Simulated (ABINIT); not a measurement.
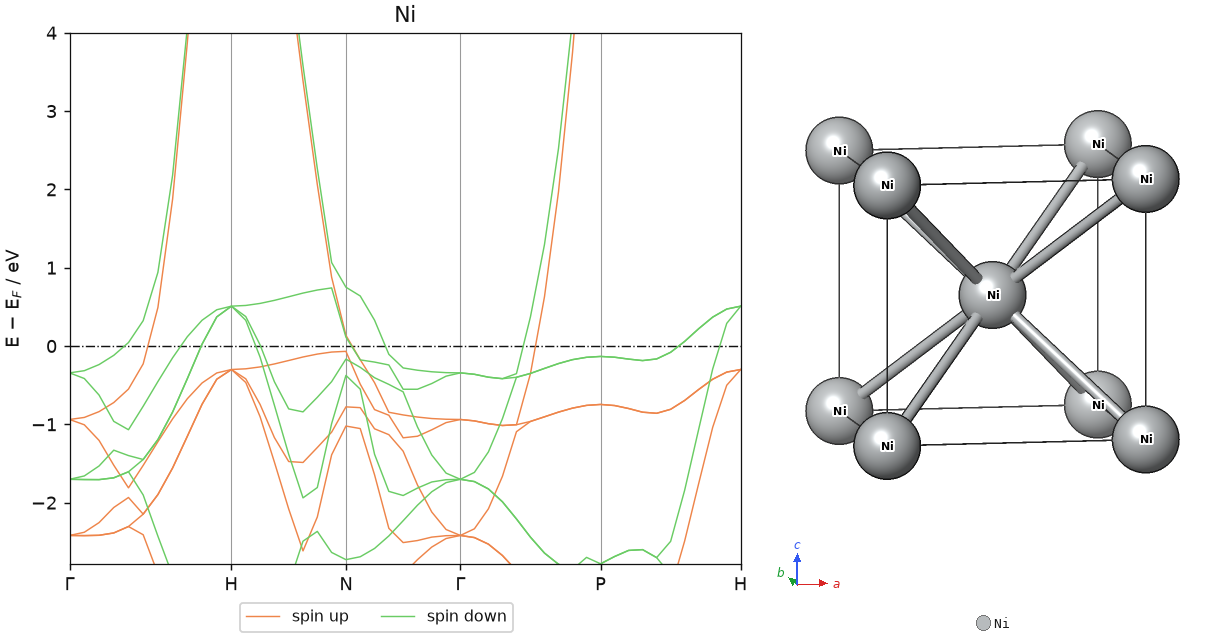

Band structure, beside the structure. Energies are counted from the Fermi level.

System: bcc Ni, space group Im-3m, 1 atom in the primitive cell; cubic a = 2.767 Å.

ABINIT; PBEsol, PseudoDojo NC SR PBEsol v0.4.1 standard, collinear spin, ferromagnetic start, no spin-orbit coupling, 13×13×13 k mesh, 1333 eV cutoff, Fermi-Dirac smearing of 0.05 eV.

Question: Is there a gap at the Fermi level?

Answer: A metal: 1 spin-up and 4 spin-down bands cross the Fermi level along this path.

Question: On which lines of the path do bands cross the Fermi level?

Answer: Bands cross the Fermi level on every line of the path.

Question: Which levels at N lie nearest to the Fermi level?

Answer: At N the nearest levels lie 0.07 eV below and 0.11 eV above the Fermi level.

The run ends ferromagnetic, with 0.60 μB a cell. The k mesh is thin for a metal, so its Fermi level is uncertain. This isn't the form of Ni at room conditions, which is fcc. Bands are joined in order of energy, so crossings between the computed points show as kinks or gaps.

Time and hardware: the PBEsol band structure behind this needed 90 s (wall time) on one thread of Arm Neoverse V2. The command was `abinit run.abi > log 2>&1`. The host was shared, so the time is rough.
